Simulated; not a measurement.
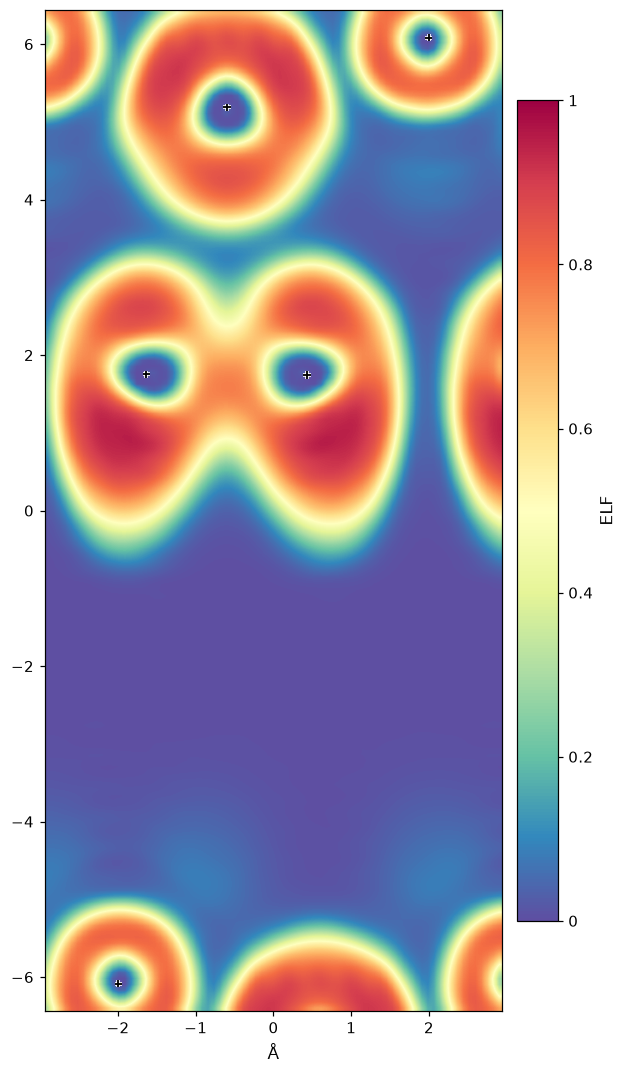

The electron localisation function on a plane through atoms (crosses mark nuclei in the plane).

Level of theory: DFT r2SCAN, scalar-relativistic, plane waves, PAW.

Candidates:
A. ZrS3, a = 5.19 Å, b = 3.65 Å, c = 12.23 Å, α = 90.00°, β = 95.62°, γ = 90.00°. Space group P2₁/m; a cell that goes back to a database of computed crystals (as listed there, or changed since), not necessarily the ambient phase.
B. C, a = 2.91 Å, b = 2.91 Å, c = 2.68 Å, α = 90.00°, β = 90.00°, γ = 90.00°. Space group I4₁/amd.
C. WS2, a = 3.18 Å, b = 3.18 Å, c = 19.64 Å, α = 90.00°, β = 90.00°, γ = 120.00°. Space group R3m.

Q: Which system is this?

A: Candidate A: ZrS3 on the (010) plane of the conventional cell, which holds Zr and S. S–S (2.07 Å): the ELF peaks at about 0.75 between the atoms, as expected for localised, covalent bonding. Zr–S (2.74 Å): the ELF peaks at about 0.90 in the valence shell of S, 0.9 Å from its nucleus, and is about 0.40 at the midpoint.

Timing: 3 timed runs behind this (r2SCAN single point; inputs of 2 to 8 atoms) needed 3.7 to 56 s of wall time each, on 1 to 2 threads of Intel Xeon Platinum 8259CL (Skylake/Cascade Lake) or Intel Xeon at 2.5 GHz (Skylake/Cascade Lake). The hosts were shared, so the times are rough. The program was a development build.
